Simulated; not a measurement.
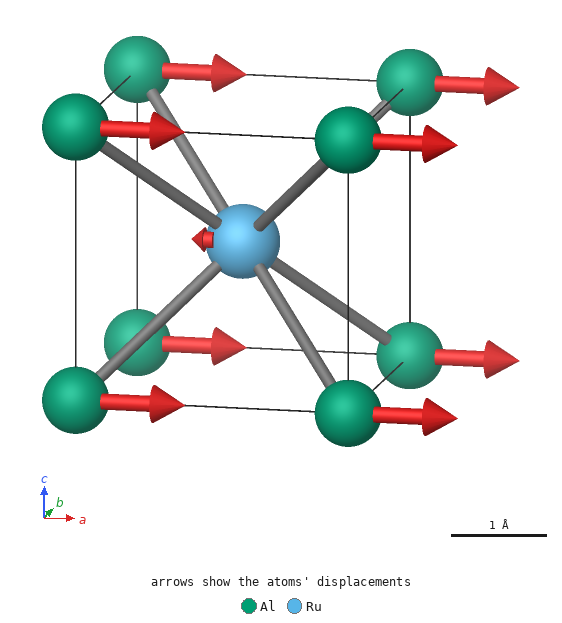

One vibrational mode of crystalline AlRu relaxed at 15 GPa at the zone centre. Displacements are drawn as red arrows; their common scale and sign are arbitrary. The picture is a ball-and-stick view of the cell of the calculation, seen slightly off an axis.

The calculation used an electronic-structure code, DFT PBE, scalar-relativistic, plane waves, PAW.

Input
```yaml
crystal:
  lattice:
    - [2.9421547989, 0.0, 0.0]
    - [0.0, 2.9421547989, 0.0]
    - [0.0, 0.0, 2.9421547989]
  atoms:
    - { symbol: Al, position: [0.0, 0.0, 0.0] }
    - { symbol: Ru, position: [0.5, 0.5, 0.5] }
basis:
  ecutwfc: 420
kpoints:
  mp_grid: { grid: [14, 14, 14] }
hamiltonian:
  xc: pbe
scf:
  occupations: { method: fermi_dirac, width: 0.15 }
output:
  eigenvalues: true
phonons:
  method: dfpt
  eigenvectors: true
```

Run as
```bash
dft run input.yaml --threads 1 --pin off --max-ram 3072MiB --backend cpu --events-out ev --progress --plain --runs-dir out
```

The frequencies depend somewhat on the k-mesh and the smearing.

> Describe the mode and give its frequency.

This is the T₁u mode (triply degenerate; one member of the set is drawn) at 346 cm⁻¹, the only optical level, infrared-active by symmetry. The Al sublattice moves against the Ru sublattice, along a; the kinetic energy is shared as Al 79 %, Ru 21 %. In this calculation the crystal has no gap, so free carriers would screen its infrared response.

Cost: the PBE phonon run behind this took 17 s (wall time) on one thread of AMD EPYC 7R13 (Zen 3), with a peak memory of 0.63 GiB. The host was shared, and the program was a development build.
